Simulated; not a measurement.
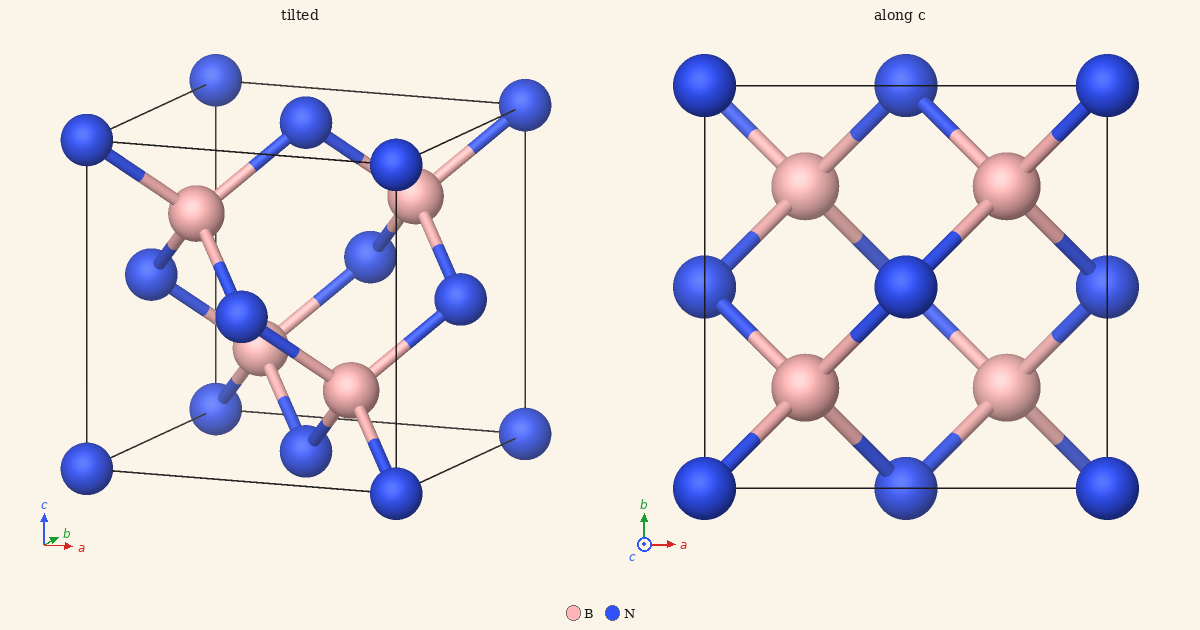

The crystal in a ball-and-stick representation, seen slightly off an axis and along the c axis. The conventional unit cell is drawn as a box.

The lattice constants are a = 3.491 Å, b = 3.491 Å, c = 3.491 Å, α = 90.00°, β = 90.00°, γ = 90.00°.

Counted as bonded: B–N up to 1.80 Å (cut-off distances).

What is the formula unit?

Answer. BN. The cell holds 4 B, 4 N, counting shared atoms by their share.

Give the space group.

Answer. F-43m (No. 216), with B on 4d and N on 4a.

Which atoms are bonded to B?

Answer. Each B has four N in a tetrahedral arrangement at about 1.5 Å.

The structure comes from a structure listed in the Materials Project. The cell was then strained or its atoms displaced on purpose. It was the input of a calculation with the program.

Cost: the LDA phonon run behind this took 14 s (wall time) on one thread of Intel Xeon 6975P-C (Granite Rapids), with a peak memory of 0.49 GiB. The host was shared, and the program was a development build.
